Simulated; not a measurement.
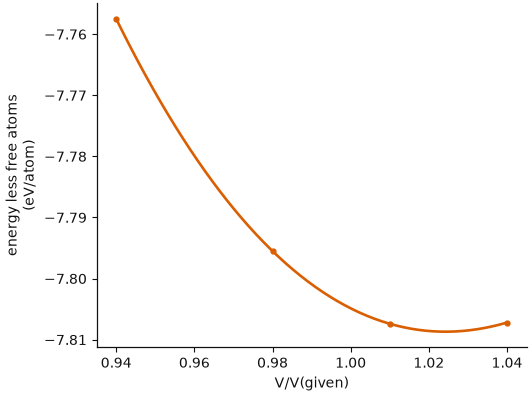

The picture above shows the energy less free atoms against V/V(given).

Calculation: periodic Kohn-Sham DFT of a crystal at fixed atoms, scaled to the stated factor times the given cell; pressure positive in compression, energy less spherical unpolarised free atoms. Level: PBE.

For which of these solids was it computed?
A. MgB₂, P6/mmm (No. 191), 9.7 Å³/atom
B. SrTiO₃, Pm-3m (No. 221), 11.9 Å³/atom
C. MgS, Fm-3m (No. 225), 17.6 Å³/atom

B, SrTiO₃: energy less free atoms from −7.8074 eV/atom to −7.7575 eV/atom. The others give: MgS, energy less free atoms from −4.2361 eV/atom to −4.2104 eV/atom, V0 17.88 Å³/atom, B0 73.6 GPa; MgB₂, energy less free atoms from −5.0996 eV/atom to −5.0864 eV/atom.

For MgB₂, limits of the calculation: the atomic fractions, and in a volume scan the shape, are frozen while scaling, which makes layered, chain and framework solids too stiff.

Cost: 14 timed runs behind this (inputs of 2 to 5 atoms) took 4.6 to 25 s of wall time each (median 15 s), on 1 to 2 threads of Arm Neoverse V1 or Arm Neoverse V2. The hosts were shared with other jobs. The program was a development build.
